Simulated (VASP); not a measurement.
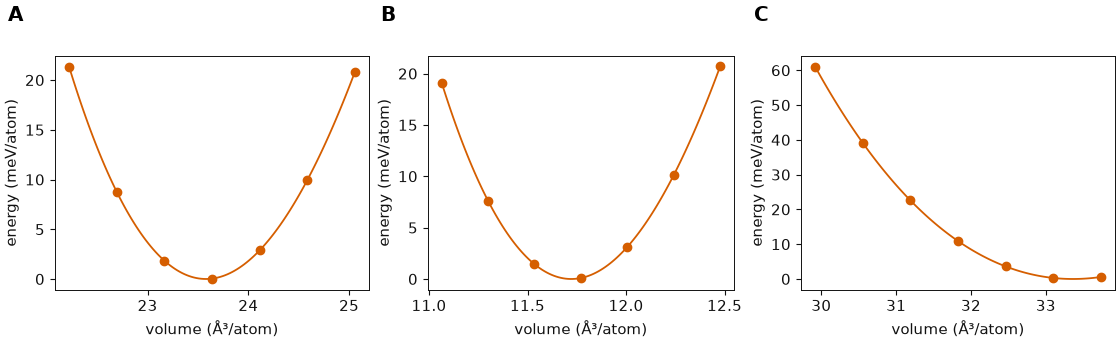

Each panel shows the energy against volume for one of these solids: ErB₂, P6/mmm (No. 191); GdP, Fm-3m (No. 225); NdSb, Fm-3m (No. 225).

Method: plane-wave DFT, collinear spins; energies at scaled volumes of the given cell, shape and fractions fixed, counted from the fit's minimum, third-order Birch-Murnaghan fit (VASP 6.6.1). Level: PBE, collinear spin.

**Which panel belongs to which solid?**

A is GdP (energy from 0.04 meV/atom to 21.36 meV/atom, V0 23.58 Å³/atom, B0 79.4 GPa); B is ErB₂ (energy from 0.09 meV/atom to 20.69 meV/atom, V0 11.72 Å³/atom, B0 151 GPa); C is NdSb (energy from 0.28 meV/atom to 61.08 meV/atom, V0 33.36 Å³/atom, B0 45.6 GPa).

For ErB₂, limits of the calculation: may lie on a higher state; the atomic fractions, and in a volume scan the shape, are frozen while scaling, which makes layered, chain and framework solids too stiff.

For NdSb, limits of the calculation: may lie on a higher state.

Wall times with 2 to 3 atoms in the input: PBE single point (3 runs), 2.5 to 2.7 min each; PBE equation of state (21 runs), 2.3 to 27 min each. They ran on one MPI rank of various AMD EPYC and Intel Xeon processors. Each time covers all that its run computed. The hosts were shared with other jobs, which can slow a run.
